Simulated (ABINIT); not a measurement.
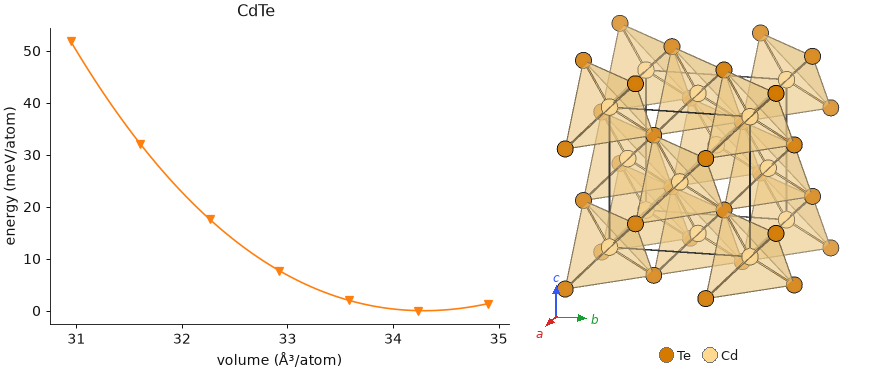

Plotted: energy against volume for CdTe, space group F-43m (No. 216). The conventional cell is drawn beside the plot.

Starting cell:
```
Te Cd
1.0
     0.00000    3.20500    3.20500
     3.20500    0.00000    3.20500
     3.20500    3.20500    0.00000
Te Cd
1 1
Direct
  0.75000 0.75000 0.75000
  0.00000 0.00000 0.00000
```

Computed with ABINIT 10.8.3: plane-wave DFT, no spin polarisation; energies at scaled volumes of the given cell, shape and fractions fixed, counted from the fit's minimum, third-order Birch-Murnaghan fit. Level: WC.

k mesh 7×7×7; occupations Fermi–Dirac; smearing width 0.05 eV; potentials JTH PAW PBE v2.0; wave cutoff 462.6 eV; program settings ecut fine grid 925.187 eV.

This calculation gives: equilibrium volume 34.29 Å³/atom and bulk modulus 41.8 GPa.

Now Cd is replaced by Be on all its sites, which gives BeTe in the same structure. The second calculation uses wave cutoff 408.1708 eV and k mesh 8×8×8. What happens?

The equilibrium volume falls from 34.29 to 22.15 Å³/atom (−35 %) and the bulk modulus rises from 41.8 to 58.9 GPa (+41 %).

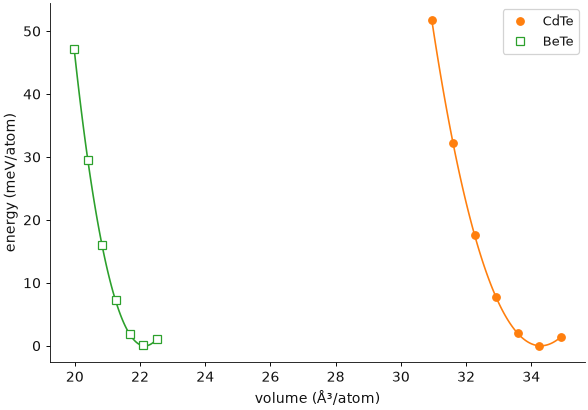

The two results together.

For both, limits of the calculation: pressures at fixed basis lie under the slope of the energies; the cutoff is too low for a sound stress, which is left out.

V0 and the bulk modulus come from third-order Birch–Murnaghan fits.

Time and hardware: of two timed runs behind this (WC equation of state; inputs of 2 atoms), the shorter took 45 s of wall time and the longer 4.4 min, on one thread of Arm Neoverse N1 or Arm Neoverse V1. Launch command: `abinit run.abi > log 2>&1`. The hosts were shared with other jobs, which can slow a run.
